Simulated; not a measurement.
Consider C (slab).

Input

```
crystal:
  lattice:
    - [2.4591610318, 0.0, 0.0]
    - [-1.2295805159, 2.129186435, 0.0]
    - [0.0, 0.0, 25.984842206]
  atoms:
    - { symbol: C, position: [0.0833201989, 0.1666403978, 0.2886298074] }
    - { symbol: C, position: [0.4166798011, 0.8333596022, 0.2886298074] }
    - { symbol: C, position: [0.5833201989, 0.1666403978, 0.429543718] }
    - { symbol: C, position: [0.9166798011, 0.8333596022, 0.429543718] }
    - { symbol: C, position: [0.0833201989, 0.1666403978, 0.570456282] }
    - { symbol: C, position: [0.4166798011, 0.8333596022, 0.570456282] }
    - { symbol: C, position: [0.5833201989, 0.1666403978, 0.7113701926] }
    - { symbol: C, position: [0.9166798011, 0.8333596022, 0.7113701926] }
basis:
  ecutwfc: 420
kpoints:
  mp_grid: { grid: [15, 15, 1] }
hamiltonian:
  xc: pbesol
scf:
  occupations: { method: gaussian, width: 0.1 }
output:
  forces: true
  stress: true
  eigenvalues: true
  write_density: true
  write_potential: true
  elf: true
  volumetric_format: npy
efield:
  axis: 3
  dipole_correction: true
  ramp_width: 0.04
```

Launched as:

```sh
dft run input.yaml --threads 1 --pin off --max-ram 2560MiB --backend cpu --events-out ev --progress --plain --runs-dir out
```

These are results of DFT PBEsol, scalar-relativistic, plane waves, PAW, not measurements.

> What can the converged valence pseudo-density and electron localisation function tell about the bonding?

C–C (1.42 Å): ρ is about 2 e/Å³ halfway; the ELF peaks at about 0.95 between the atoms: localised, covalent bonding.

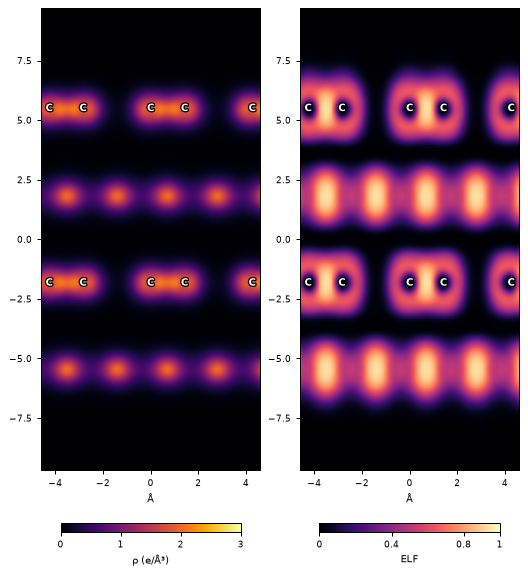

Computed valence pseudo-density and electron localisation function on the (110) plane of the calculation cell, a cut from vacuum to vacuum, in this order. Atoms just off the plane (C, 0.6 Å away) can leave unmarked features too.

Time and hardware: the PBEsol single point behind this (8 atoms in its input) needed 22 s on one thread of Intel Xeon Platinum 8259CL (Skylake/Cascade Lake), with a peak memory of 0.49 GiB. The host was shared, so the time is rough. The program was a development build.
